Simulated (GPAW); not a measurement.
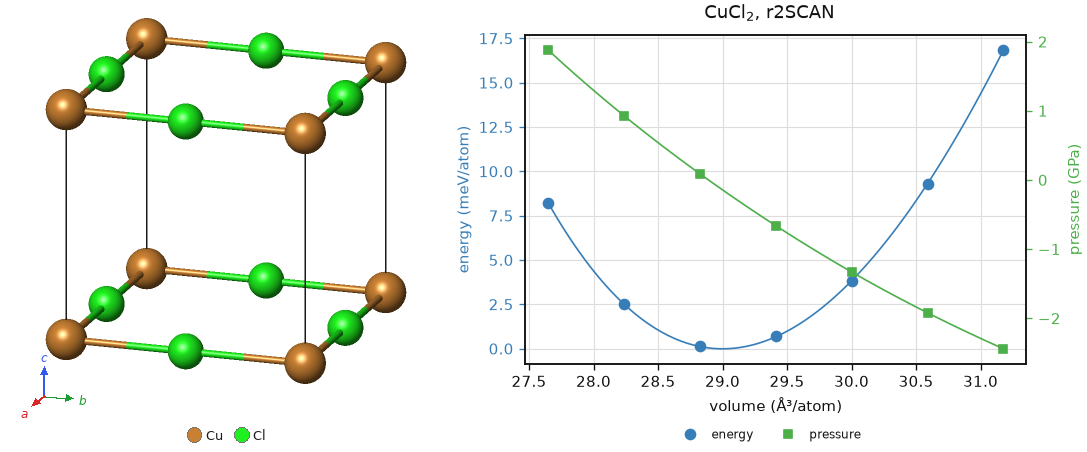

**Figure.** Energy and pressure against volume for CuCl₂, space group P4/mmm (No. 123). The conventional cell is drawn beside the plot.

A third-order Birch–Murnaghan fit gives V0 = 29.00 Å³/atom, B0 = 38.1 GPa and B′ = 4.9. The energy is 8.24 meV/atom at volume 27.65 Å³/atom and 16.84 meV/atom at 31.18 Å³/atom; the lowest computed point is at volume 28.82 Å³/atom (0.13 meV/atom), in a single well. The pressure falls from 1.88 GPa at volume 27.65 Å³/atom to −2.44 GPa at 31.18 Å³/atom, and changes sign near 28.89 Å³/atom.

Calculation (GPAW 26.7.0): PAW DFT in plane waves, on a grid or in atomic orbitals, no spin polarisation; energies at scaled volumes of the given cell, shape and fractions fixed, counted from the fit's minimum, third-order Birch-Murnaghan fit. Level: r2SCAN.

| setting | value |
| --- | --- |
| k mesh | 5×5×5 |
| occupations | Fermi–Dirac |
| smearing width | 0.05 eV |
| potentials | GPAW PAW data sets (gpaw data 1.2.1) |
| wave cutoff | 600 eV |
| program settings | basis pw |

Cell as given: a = 4.521 Å, b = 4.521 Å, c = 4.318 Å, α = 90.00°, β = 90.00°, γ = 90.00°; 3 atoms.

Keep in mind: the fit and the printed pressures may not fully agree, or the minimum may lie near the end of the range; the atomic fractions, and in a volume scan the shape, are frozen while scaling, which makes layered, chain and framework solids too stiff.

The r2SCAN equation of state behind this (3 atoms in its input) needed 7.8 min on one thread of Arm Neoverse V2. The host was shared with other jobs.
